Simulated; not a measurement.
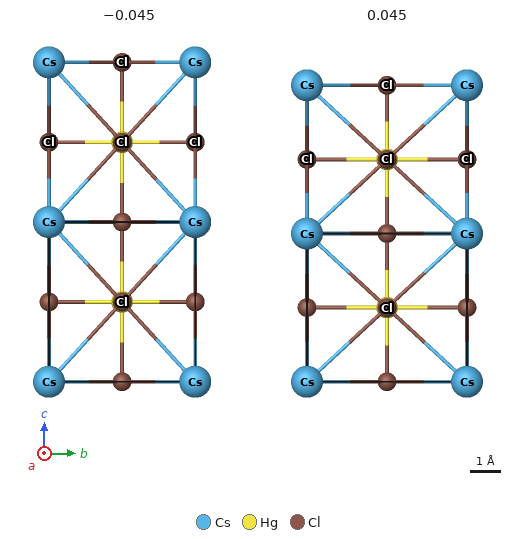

A crystal of CsHgCl3 (set up in Pm-3m), under biaxial strain in the a–b plane (c relaxed, atoms fixed by symmetry), with energies (extrapolated to zero smearing) counted from the relaxed crystal, which is the row at zero. The picture shows the first and the last member. A ball-and-stick model of the cell of the calculation, repeated 1 × 1 × 2 with one cell outlined, seen along the a axis.

Computed with an electronic-structure code: DFT PBEsol, scalar-relativistic, plane waves, PAW. Settings: plane-wave cutoff 420 eV; k-point mesh 8 × 8 × 8; occupations gaussian; smearing width 0.1 eV; no spin polarisation; force threshold 0.008 eV/Å.

```tsv
strain	energy (meV/atom)	a (Å)	c (Å)
−0.045	26.06	5.032	5.494
−0.03	?	?	?
−0.015	2.38	5.190	5.340
0.0	0.00	5.269	5.269
0.015	2.28	5.348	5.203
0.03	8.74	5.427	5.148
0.045	18.80	5.507	5.100
```

> Estimate the missing row from the others, and compare with the calculation.

A parabola through three neighbouring rows (−0.045, −0.015, 0.0) gives, with Lagrange weights, (0.3333)(26.06) + (1.0000)(2.38) + (−0.3333)(0.00) = 11.07 meV/atom. The calculation gives 10.52 meV/atom (a = 5.111 Å, c = 5.415 Å). The estimate is 0.55 meV/atom too high. From the first member to the last: Cl–Cs 3.558 → 3.894 Å, Cl–Hg 2.516 → 2.753 Å, Cl–Hg 2.747 → 2.550 Å.

The whole series:

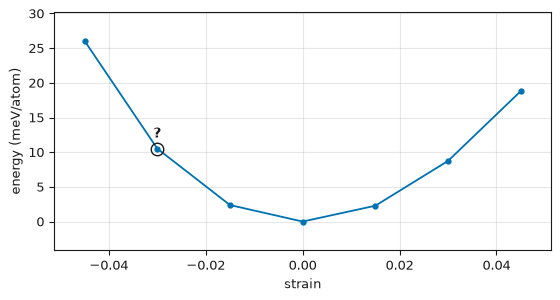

Whether another phase lies lower wasn't checked.

Wall-clock times with 5 atoms in the input, where recorded: PBEsol single point, 11 s; PBEsol cell relaxation (6 runs), 72 to 92 s each. They ran on one thread of Arm Neoverse V1. Launch command: `dft run input.yaml --threads 1 --pin off --max-ram 2560MiB --backend cpu --events-out ev --progress --plain --runs-dir out`. This isn't a like-for-like benchmark. The hosts were shared, so the times are rough. The program was a development build.
